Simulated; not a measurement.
A series of calculations on ScAl

### Vibrations

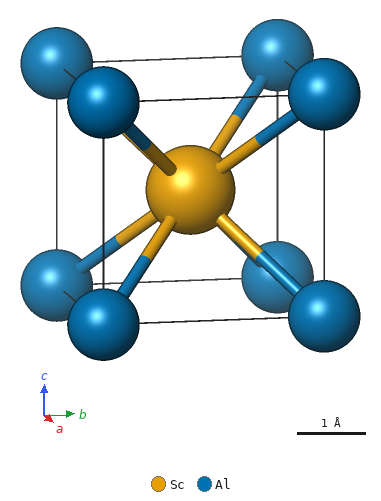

Phonons of a crystal of ScAl at 0.98 times its rest volume, space group Pm-3m (No. 221), at the zone centre. A ball-and-stick model of the cell of the calculation, seen slightly off an axis.

These are results of an electronic-structure code, DFT PBEsol, scalar-relativistic, plane waves, PAW, not measurements. Settings: plane-wave cutoff 420 eV; k-point mesh 12 × 12 × 12; occupations fermi dirac; smearing width 0.15 eV; no spin polarisation.

The frequencies depend somewhat on the k-mesh and the smearing.

> Which optical modes does it have, at what frequencies, and is it stable there?

The calculation's cell holds 2 atoms, so there are 3 optical modes, in 1 level. The optical modes span T₁u. No level is unstable.

```json
{"level": "1", "symmetry": "T₁u", "frequency (cm⁻¹)": "299", "activity": "infrared-active"}
```

In this calculation the crystal has no gap, so free carriers would screen its infrared response.

The displacement patterns (one member of each degenerate set):

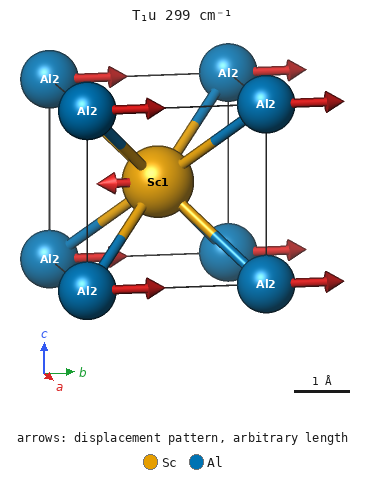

### Vibrations

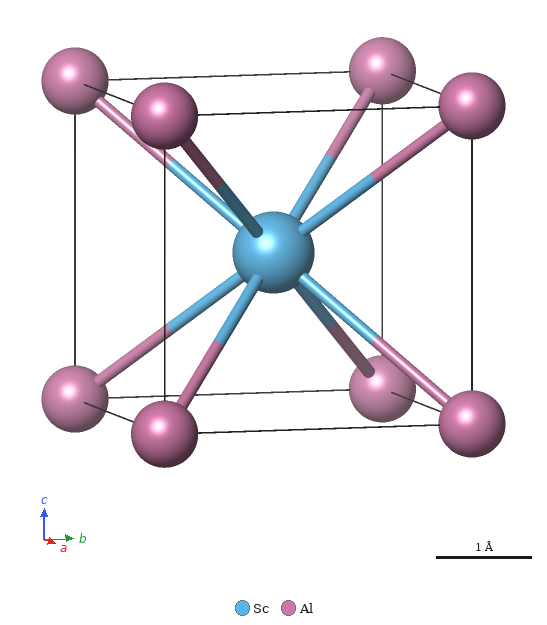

Lattice vibrations of solid ScAl at 1.02 times its rest volume, space group Pm-3m (No. 221), at the zone centre. Style: ball-and-stick. Shown: the cell of the calculation, slightly off an axis.

These are results of an electronic-structure code, DFT PBEsol, scalar-relativistic, plane waves, PAW, not measurements. Set-up: plane-wave cutoff 420 eV; k-point mesh 12 × 12 × 12; occupations fermi dirac; smearing width 0.15 eV; no spin polarisation.

The frequencies depend somewhat on the k-mesh and the smearing.

**List the optical modes.**

The calculation's cell holds 2 atoms, so there are 3 optical modes, in 1 level. The optical modes span T₁u. No level is unstable.

```csv
level,symmetry,frequency (cm⁻¹),activity
1,T₁u,280,infrared-active
```

In this calculation the crystal has no gap, so free carriers would screen its infrared response.

The displacement patterns (one member of each degenerate set):

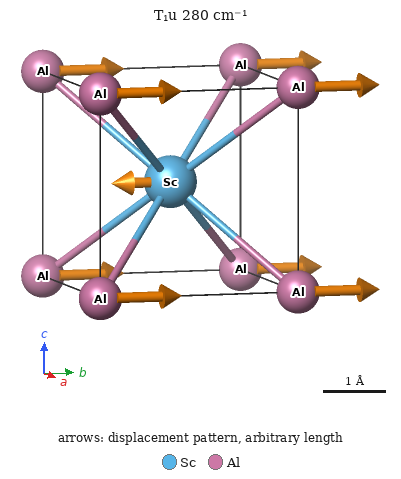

### One mode

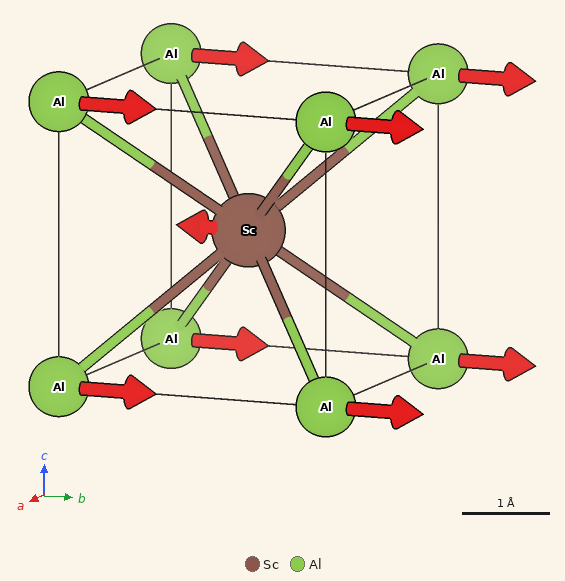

One vibrational mode of solid ScAl at the zone centre. Displacements are drawn as red arrows; their common scale and sign are arbitrary. A ball-and-stick model of the cell of the calculation, seen slightly off an axis.

Theory: DFT PBEsol, scalar-relativistic, plane waves, PAW. Set-up: plane-wave cutoff 420 eV; k-point mesh 12 × 12 × 12; occupations fermi dirac; smearing width 0.15 eV; no spin polarisation.

The frequencies depend somewhat on the k-mesh and the smearing.

Give the symmetry, activity and frequency of this mode.

Answer. This is the T₁u mode (triply degenerate; one member of the set is drawn) at 8.67 THz, the only optical level, infrared-active by symmetry. The Al sublattice moves against the Sc sublattice, along b; the kinetic energy is shared as Al 62 %, Sc 38 %. In this calculation the crystal has no gap, so free carriers would screen its infrared response.

Timing: 3 timed runs behind this (PBEsol phonon) needed 62 to 69 s of wall time each, on 2 threads of Intel Xeon Platinum 8488C (Sapphire Rapids). Launch command: `dft run input.yaml --threads 2 --pin off --max-ram 6144MiB --backend cpu --events-out ev --progress --plain --runs-dir out`. The hosts were shared, and the program was a development build.
